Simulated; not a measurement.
A series of calculations on CaCl$_{2}$

Part 1: Relaxation

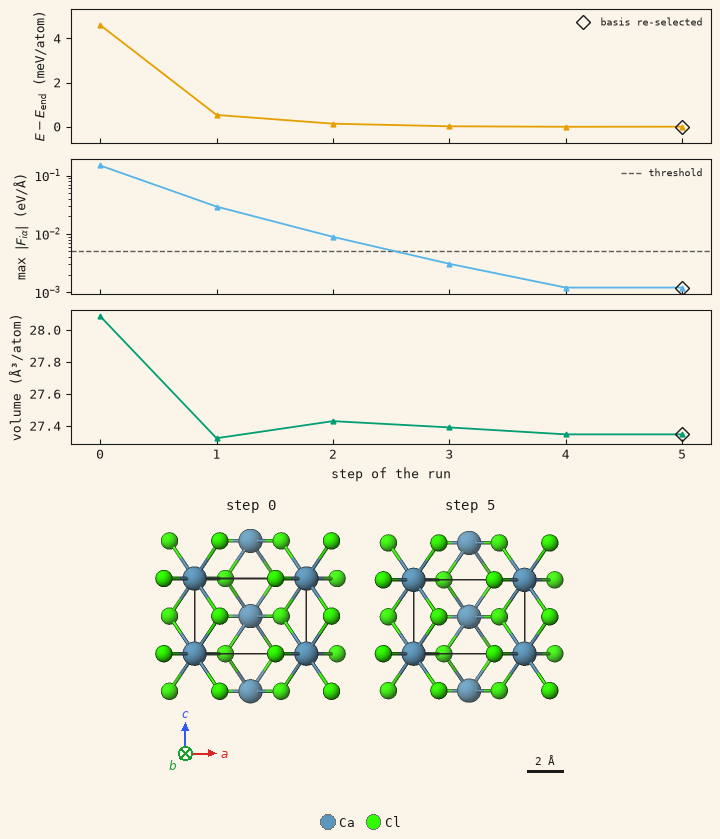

First and last geometry of a relaxation of a crystal of CaCl₂ (set up in Pnnm), with the history of the run. The picture is a ball-and-stick view of the cell of the calculation, seen along the b axis.

The calculation used DFT PBEsol, scalar-relativistic, plane waves, PAW. Settings: plane-wave cutoff 420 eV; k-point mesh 4 × 4 × 6; occupations gaussian; smearing width 0.02 eV; no spin polarisation; cell and atoms relaxed; force threshold 0.005 eV/Å; at most 80 steps.

Did the run converge, and what did it change?

Answer. It converged. After 4 accepted moves (5 points after the start) the energy has fallen by 4.6 meV per atom. The largest force component goes from 0.15 to 0.0012 eV/Å. Pressure: −0.91 GPa at the start and −0.01 GPa at the end. The SCF was repeated once at an unchanged geometry on a basis and grid sized afresh for the cell, which shifted the energy by less than 0.05 meV per atom at most. The largest moves relative to the cell, 0.056 Å, are those of Cl atoms. Ca stays in place. The volume changes by −2.6 %, with a 6.240 → 6.195 Å (−0.7 %), b 6.430 → 6.422 Å (−0.1 %), c 4.200 → 4.124 Å (−1.8 %). Some distances before and after: Ca–Cl 2.765 → 2.717 Å, Ca–Cl 2.704 → 2.726 Å. The space group stays Pnnm (No. 58). The run took of the order of 50 core-seconds on a shared host.

Part 2: Relaxation

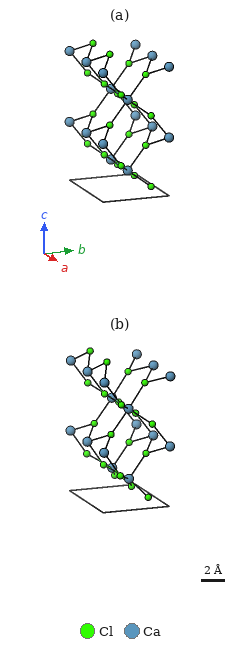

The structure of a slab of composition CaCl2 (cut from the Pnnm phase) before (top) and after (bottom) a relaxation, at one scale.

A ball-and-stick model of the 2 × 1 repeat of the cell, outlined in the plane, without the vacuum, seen slightly off an axis.

Case: (0 1 0) slab, atoms relaxed. The slab is the (0 1 0) face of CaCl2.

Method: DFT PBEsol, scalar-relativistic, plane waves, PAW. Set-up: plane-wave cutoff 420 eV; k-point mesh 7 × 5 × 1; occupations gaussian; smearing width 0.05 eV; no spin polarisation; dipole correction; atoms relaxed in a fixed cell; force threshold 0.02 eV/Å; at most 60 steps.

What changed between the two?

Answer. The energy falls by 0.195 eV per cell of the calculation in 3 geometry steps. The largest force component goes from 0.68 to 0.0085 eV/Å. The largest moves relative to the layer's centre, 0.30 Å, are those of Cl atoms. Largest moves by element: Cl 0.30 Å, Ca 0.14 Å. The lattice vectors keep their values. Near-neighbour distances that change, for instance: Ca–Cl 2.717 → 2.630 Å, Ca–Cl 2.717 → 2.774 Å, Ca–Cl 2.726 → 2.684 Å, Ca–Cl 2.726 → 2.734 Å. Bond angles that change, for instance: Cl–Ca–Cl 180.0° → 165.7°, Cl–Ca–Cl 89.3° → 99.3°, Ca–Cl–Ca 98.7° → 103.3°.

Part 3: A change

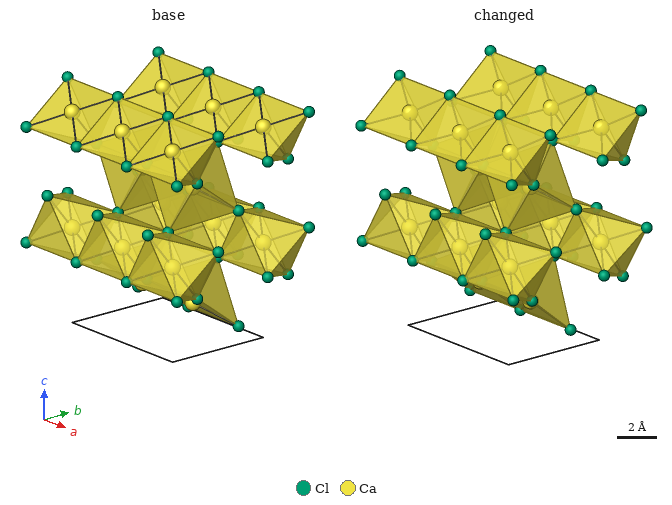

Left: a (0 1 0) slab of CaCl2 as cut from the relaxed bulk. Right: the same structure after one change, at the same scale. Style: polyhedral. Shown: the 2 × 1 repeat of the cell, outlined in the plane, without the vacuum, from a free direction.

All numbers below come from DFT PBEsol, scalar-relativistic, plane waves, PAW. Set-up: plane-wave cutoff 420 eV; occupations gaussian; no spin polarisation. The k-mesh is chosen for each cell (4×4×6, 7×5×1). Smearing widths differ between the runs.

The atoms of the slab are relaxed at the bulk's in-plane cell.

How do the computed properties respond?

Answer. The surface energy (mean of the two faces) falls from 0.34 to 0.28 J/m². The top spacing, between the Cl and Ca planes, goes from 1.07 to 1.27 Å (+19.1 %), the bottom one (Cl to Ca) from 1.07 to 1.27 Å (+19.1 %). The cell doesn't change. The largest moves relative to the layer's centre, 0.30 Å, are those of Cl atoms. Largest moves by element: Cl 0.30 Å, Ca 0.14 Å. Among the bonded contacts that change: Ca–Cl 2.720 → 2.630 to 2.774 Å.
